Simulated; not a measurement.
**TiTe: densities and their changes**

Space group P6_3/mmc; the calculation finds a residual pressure of about 8 GPa at this fixed cell.

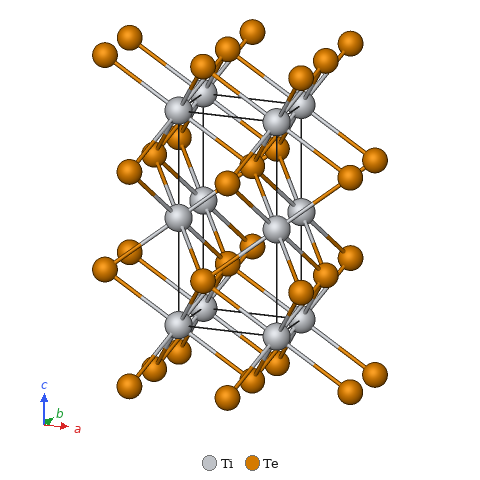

The conventional cell.

```xyz
4
Lattice="3.8420 0.0000 0.0000 -1.9210 3.3273 0.0000 0.0000 0.0000 6.4030" Properties=species:S:1:pos:R:3 pbc="T T T"
Ti    0.0000    0.0000    0.0000
Ti    0.0000    0.0000    3.2015
Te    0.0000    2.2182    1.6007
Te    1.9210    1.1091    4.8022
```

Theory: DFT PBE, scalar-relativistic, plane waves, PAW.

Core electrons are frozen (PAW), so the maps are meaningful between the atoms, not at the nuclei.

Part 1: Bonding charge

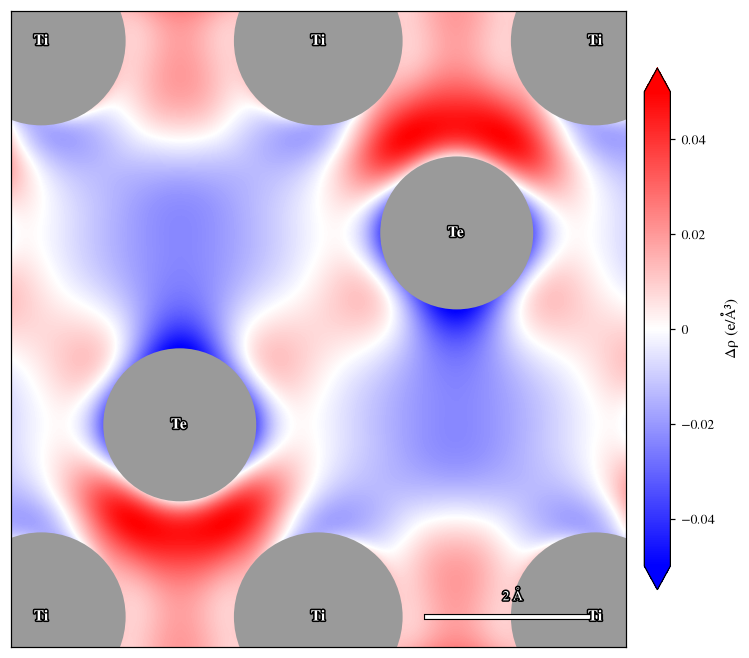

Bonding charge density, ρ(crystal) − Σ ρ(neutral atoms): a map on the (110) plane of the conventional cell, with grey discs over the atomic cores. Cores are masked to 1.0 Å (Ti) and 0.9 Å (Te).

Describe the bonding charge.

Te–Ti (2.74 Å): Δρ is +0.04 e/Å³ at the midpoint.
- Ti–Ti (3.20 Å): Δρ is +0.019 e/Å³ at the midpoint.
- Over the whole cell, outside the masked cores, the largest gain, 0.05 e/Å³, lies 1.3 Å from a tellurium nucleus and 1.6 Å from a titanium one, and the largest loss lies at the edge of the masked core of Te.
- In all about 0.15 e an atom is rearranged against the free atoms.
- Bader charges: Ti +1.15 and Te −1.15 e.

Part 2: States by energy

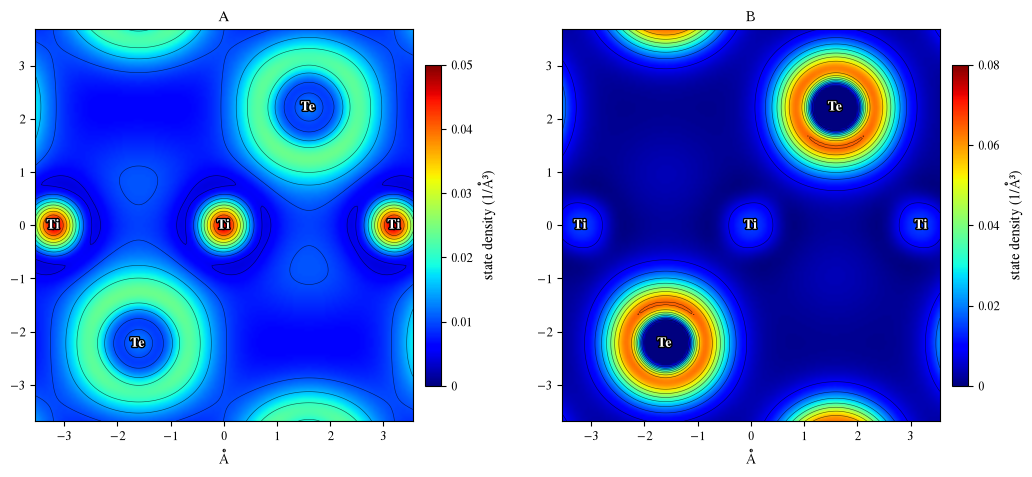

TiTe: densities of the states in two energy windows, on the (110) plane of the conventional cell.

The windows, about the Fermi level, are −14.1 to −12.0 eV and −7.2 to −4.8 eV. Which panel shows which?

Panel A: −7.2 to −4.8 eV, the lower third of the occupied valence band, mainly Te 5p (70 %), Ti 3d (15 %) and Ti 4s (10 %).
Panel B: −14.1 to −12.0 eV, a separate group of bands (semicore or deep states), mainly Te 5s (80 %) and Ti 4s (10 %).
The characters are Löwdin shares on a minimal set of atomic orbitals.

Part 3: Moving an atom

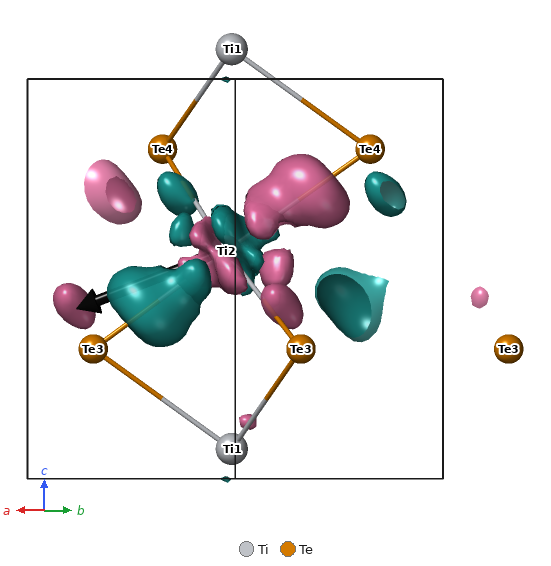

Ti2 was moved by 0.10 Å roughly along [1 −2 −1] in the axes of the cell drawn (arrow, not to scale). Change of the density less the rigid motion of the neutral atom's own density: teal surfaces at +0.006 and pink ones at −0.006 e/Å³, in the cell of the calculation (origin moved) seen along [110].

How do the electrons respond beyond following the atom?

About 0.07 e is rearranged in the cell. Outside the cores the largest gain, 0.019 e/Å³, lies 1.1 Å from a tellurium nucleus and 1.6 Å from a titanium one, and the largest loss, 0.015 e/Å³, lies 1.1 Å from a tellurium nucleus and 1.8 Å from a titanium one.

What restoring force does the calculation give for this move?

The force on it changes by 0.89 eV/Å along the move, against it: a stiffness of about 8.9 eV/Å² for this sublattice shift.

Part 4: Change of volume

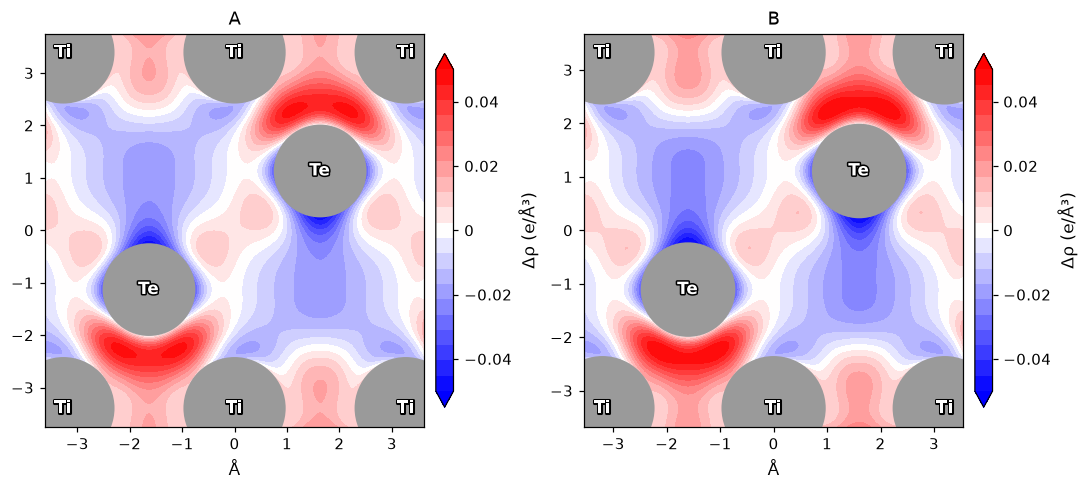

TiTe: deformation density on the (110) plane of the conventional cell at two volumes, with the same fractional coordinates and one colour scale. Grey discs cover the cores. Panel A has 106 % of the volume of panel B.

What changes between the database cell and the scaled one?

From B to A, Te–Ti goes from 2.74 to 2.79 Å, and Δρ at its midpoint from +0.043 to +0.040 e/Å³. The pressure is 7.9 GPa in B and 1.8 GPa in A. Bader charges in B: Ti +1.15 and Te −1.15 e; in A: Ti +1.17 and Te −1.17 e. The rearranged charge is 0.15 e an atom in B and 0.15 e in A.

Part 5: Another level of theory

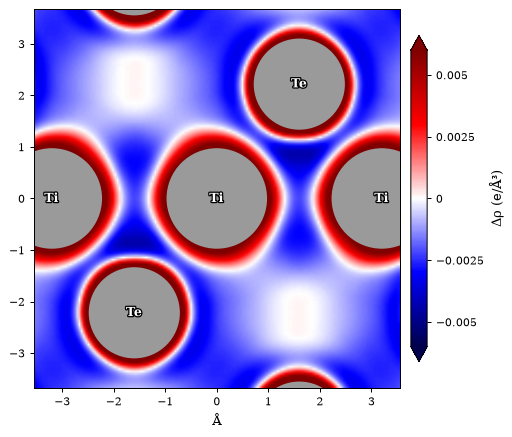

TiTe: difference of two self-consistent densities at the same geometry, ρ(LDA) − ρ(PBE), on the (110) plane of the conventional cell. Grey discs cover the cores, where the PAW densities can't be compared. Cores are masked to 1.0 Å (Ti) and 0.9 Å (Te).

Both runs: unnamed code, scalar-relativistic, plane waves and PAW, same cutoff, k-points and PAW files (made with PBE).

What differs between the two levels of theory?

Against PBE, and outside the masked cores, the largest gain lies at the edge of the masked core of Te, and the largest loss, 0.004 e/Å³, lies 1.3 Å from a tellurium nucleus and 1.8 Å from a titanium one.
- Bader charges are Ti +1.15 and Te −1.15 e with PBE and Ti +1.07 and Te −1.07 e with LDA.
- At this volume the pressure is 8 GPa with PBE and 1 GPa with LDA.

Part 6: Putting it together

Charge passes from Ti (Pauling electronegativity 1.54) to Te (2.10), the direction that the scale predicts; the Bader charges fall short of whole formal charges, as they usually do. LDA binds more tightly than PBE and wants a smaller cell, which shows in its lower pressure at this volume. The two pressures give a mean stiffness −ΔP/Δln V of about 105 GPa over this range, with the atoms held at their fractional positions.

Run times: 38 s (base cell), 8.4 s (state densities), 93 s (moved atom), 36 s (scaled cell) and 34 s (LDA), on 1 thread of Arm Neoverse V1, on a shared host.
